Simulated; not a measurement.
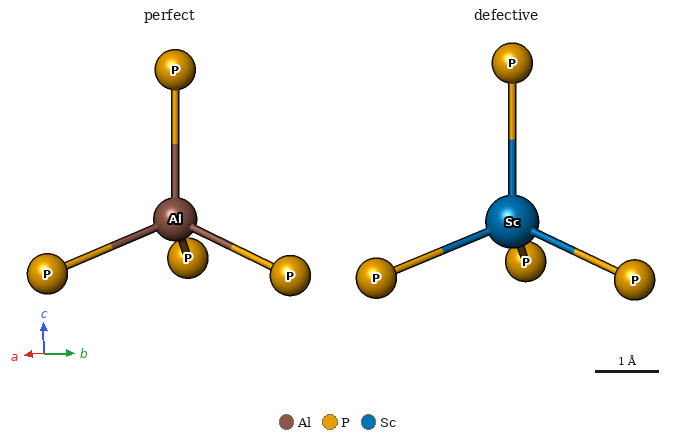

Left: perfect AlP. Right: the same region with one point defect, after relaxing the atoms in a supercell of 36 sites. The picture is a ball-and-stick view of the atoms within 3.3 Å of one point, seen from a free direction.

Method: DFT PBE, scalar-relativistic, plane waves, PAW. Set-up: plane-wave cutoff 420 eV; k-point mesh 2 × 2 × 2; occupations gaussian; smearing width 0.01 eV; mesh shifted by (0.5, 0.5, 0.5); collinear spin. The cell is small and the k-mesh coarse, so the numbers are rough. A uniform background neutralises the charged cell. The axes drawn are those of the host's conventional cell.

Which defect is it?

An aluminium atom is replaced by scandium.

The charge state of the cell is +1.

How does the lattice respond?

In the host the Al atom has 4 P at 2.38 to 2.39 Å; the Sc atom ends with 4 P at 2.53 Å. Of the host's atoms, a phosphorus atom moves furthest from its site, by 0.16 Å.

Wall time of the runs with 36 atoms in the input, where recorded: PBE single point, 12 s on 4 threads of AMD EPYC 7R43 (Zen 3); PBE relaxation, 1.7 min on 4 threads of Arm Neoverse V2. Each time covers all that its run computed. The machines were shared with other jobs. The program was a development build.
